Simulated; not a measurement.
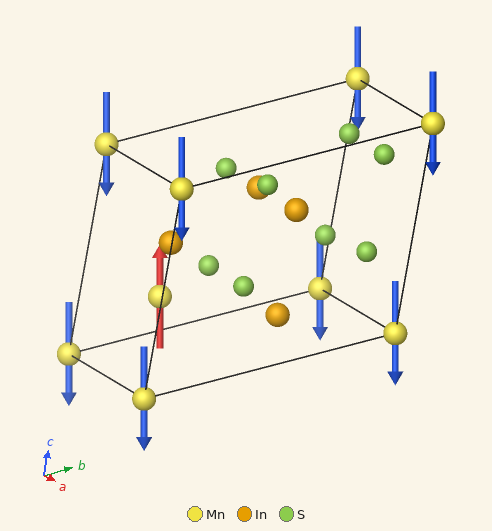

Crystal structure, spheres-only style, seen slightly off an axis. Thin lines show the simulation cell, with boundary atoms drawn in all their periodic places. Arrows are the site magnetic moments above 0.25 μB (those induced on non-metal atoms are left out); longer means larger, and red and blue are up and down (without spin-orbit coupling the axis itself is arbitrary).

This is the lowest state found for MnIn2S4. Theory: DFT, PAW plane waves, LDA. Numerical settings: plane waves up to 420 eV, Brillouin-zone sampling on a 4×4×4 mesh, Gaussian smearing of 0.26 eV, collinear spins.

Characterise the magnetic order.

Answer. Antiferromagnetic (within this cell). Site moments: 1 Mn +4.1 μB and 1 Mn −4.1 μB. The net spin moment of the whole cell is 0.0 μB.

Provenance: a structure as deposited in the Crystallography Open Database, scaled to 103.2 % of the listed volume; not relaxed. It went into a calculation with the program.

At this level of theory the cell isn't at rest (stretched, at -4 GPa), so its distances can differ from those at equilibrium, the more so the softer the solid, and its magnetic state may change on relaxation.

Run time: the run behind this (14 atoms in its input) took 5.9 min on 2 threads (processor not recorded). The program was a development build.
